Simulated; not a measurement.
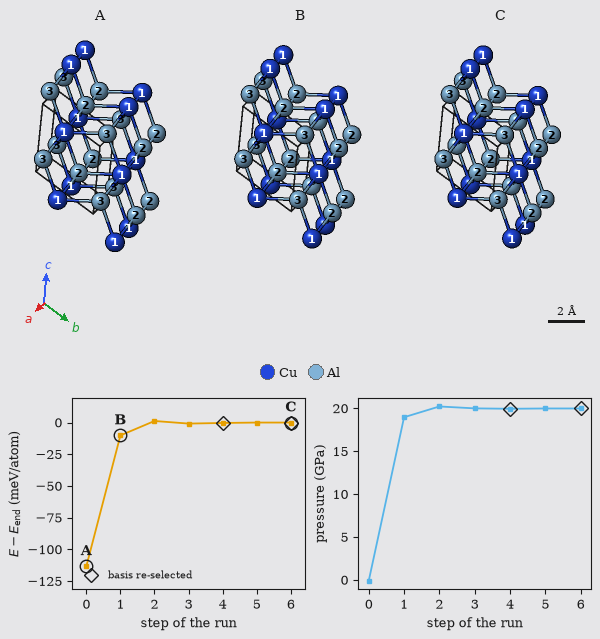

Frames of a relaxation of a crystal of Al₂Cu (set up in I4/mmm), marked on the history of the run. The picture is a ball-and-stick view of the cell of the calculation, repeated 2 × 2 × 2 with one cell outlined, seen slightly off an axis.

The run lets cell and atoms move.

The calculation used an electronic-structure code, Kohn-Sham DFT of a periodic cell, PBEsol, built-in PAW.

Input
```yaml
crystal:
  lattice:
    - [-2.0303375, 2.0303375, 2.851094]
    - [2.0303375, -2.0303375, 2.851094]
    - [2.0303375, 2.0303375, -2.851094]
  atoms:
    - { symbol: Cu, position: [0.5, 0.5, 0.0] }
    - { symbol: Al, position: [0.25, 0.75, 0.5] }
    - { symbol: Al, position: [0.75, 0.25, 0.5] }
hamiltonian:
  xc: pbesol
  pseudopotentials: { kind: paw }
kpoints:
  mp_grid: { grid: [9, 9, 9] }
scf:
  occupations: { method: fermi_dirac, width: 0.05 }
output:
  forces: true
  stress: true
  eigenvalues: true
  write_density: true
  write_potential: true
  elf: true
  volumetric_format: npy
relax:
  f_tol: 0.01
  max_steps: 40
  cell: { stress_tol: 0.05, p_target: 20.0 }
```

Run as
```bash
dft run input.yaml --threads 2 --pin off --max-ram 5632MiB --backend cpu --events-out ev --progress --plain --runs-dir out
```

Describe the path.

No atom moves by more than 0.005 Å relative to the cell. Cell: a = b = c 4.046 → 3.861 Å (−4.6 %), γ 90.4° → 90.3°. Volume −13.2 %. Among the contacts that change: Cu1–Al2 2.481 → 2.366 Å. The space group stays I4/mmm (No. 139). After 4 accepted moves (6 points after the start) the energy has risen by 113 meV per atom. With the target pressure of 20 GPa, the enthalpy E + pV changes by −145 meV per atom. All forces vanish by symmetry, so only the cell relaxes. The pressure goes from −0.09 to 19.99 GPa. At 2 points the geometry stayed and the basis and grid were re-selected for the new cell (energy shift of 0.5 meV per atom at most each time). The run took 22 s on 2 threads of Arm Neoverse N1 (shared host), peak memory 0.37 GiB. Energy changes below include the shifts from bases selected anew. From step 0 to 1: volume −12.7 %, energy +103 meV per atom. From step 1 to 6: volume −0.6 %, energy +10.1 meV per atom.

| step | E − E(0), meV/atom | pressure, GPa | volume, Å³/atom | note |
| --- | --- | --- | --- | --- |
| 0 | 0.00 | -0.09 | 15.671 |  |
| 1 | 103.11 | 18.97 | 13.678 |  |
| 2 | 114.48 | 20.22 | 13.585 |  |
| 3 | 112.44 | 20.00 | 13.601 |  |
| 4 | 112.92 | 19.95 | 13.601 | same geometry, new basis |
| 5 | 113.25 | 19.99 | 13.599 |  |
| 6 | 113.25 | 19.99 | 13.599 | same geometry, new basis |
